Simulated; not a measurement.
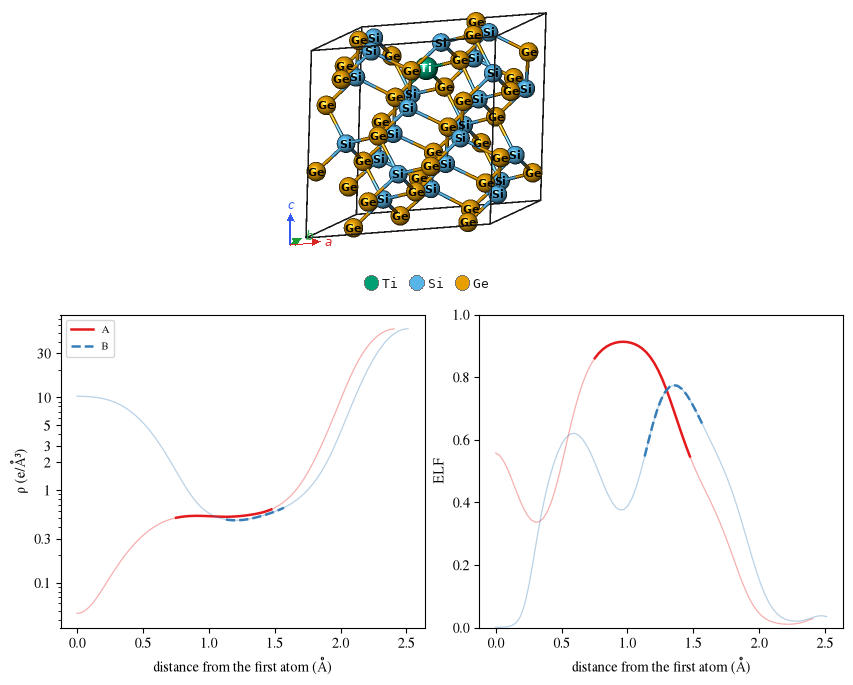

Figure. TiSi₂₃Ge₂₄ (cell with a defect). Valence charge density (pseudo) and electron localisation function along straight lines between neighbouring atoms. Thin, pale parts lie inside the atomic spheres. The structure is drawn too.

The program warned that a starting moment wasn't kept; spin-polarised, but the moments vanished.

Level of theory: DFT PBE, scalar-relativistic, plane waves, PAW.

The density is the valence pseudo-density of a PAW calculation; it isn't the true density close to the nuclei.

Which curve belongs to which contact (Si–Ge and Ti–Ge)? The first atom named is at distance zero.

Curve A: Si–Ge (2.41 Å): ρ is about 0.52 e/Å³ halfway; the ELF peaks at about 0.90 between the atoms, as expected for a covalent bond. Curve B: Ti–Ge (2.51 Å): the density is about 0.48 e/Å³ at the midpoint; the ELF peaks at about 0.75 between the atoms.

A run of the PBE relaxation behind this (48 atoms in its input) took 6.4 min (wall time) on 4 threads of Arm Neoverse V1, with a peak memory of 4.8 GiB. The host was shared, and the program was a development build.
